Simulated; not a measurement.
```
Cd Te
1.0
     3.30869   -3.30869    0.00000
     0.00000    3.30869   -3.30869
     7.77207    7.77207    7.77207
Cd Te
3 3
Cartesian
  1.9303 1.9303 -1.3784
  5.2390 5.2390 5.2390
  5.2390 1.9303 1.9303
  6.8933 6.8933 3.5846
  3.5846 3.5846 3.5846
  3.5846 0.2759 0.2760
```

Space group P3m1; not relaxed (largest force 0.8 eV/Å).

All numbers below come from DFT PBE, scalar-relativistic, plane waves, PAW.

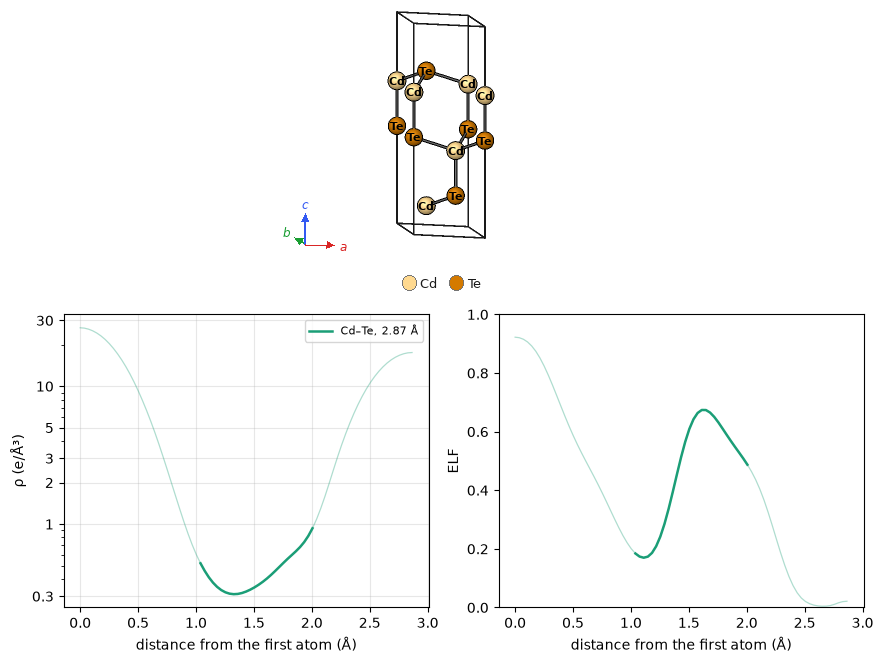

CdTe. Valence charge density (pseudo) and electron localisation function along straight lines between neighbouring atoms. Thin, pale parts lie inside the atomic spheres. The structure is drawn too.

In a PAW calculation such maps are meaningful between the atoms, not at the nuclei.

Q: What can be read from the curves?

A: Cd–Te (2.87 Å): ρ at the midpoint is about 0.32 e/Å³; the ELF peaks at about 0.65 in the valence shell of Te, 1.3 Å from its nucleus, and drops to about 0.15 between the two atoms.

Time and hardware: the PBE single point behind this (6 atoms in its input) took 30 s (wall time) on 2 threads of AMD EPYC 7R43 (Zen 3), with a peak memory of 0.72 GiB. The host was shared, so the time is rough. The program was a development build.
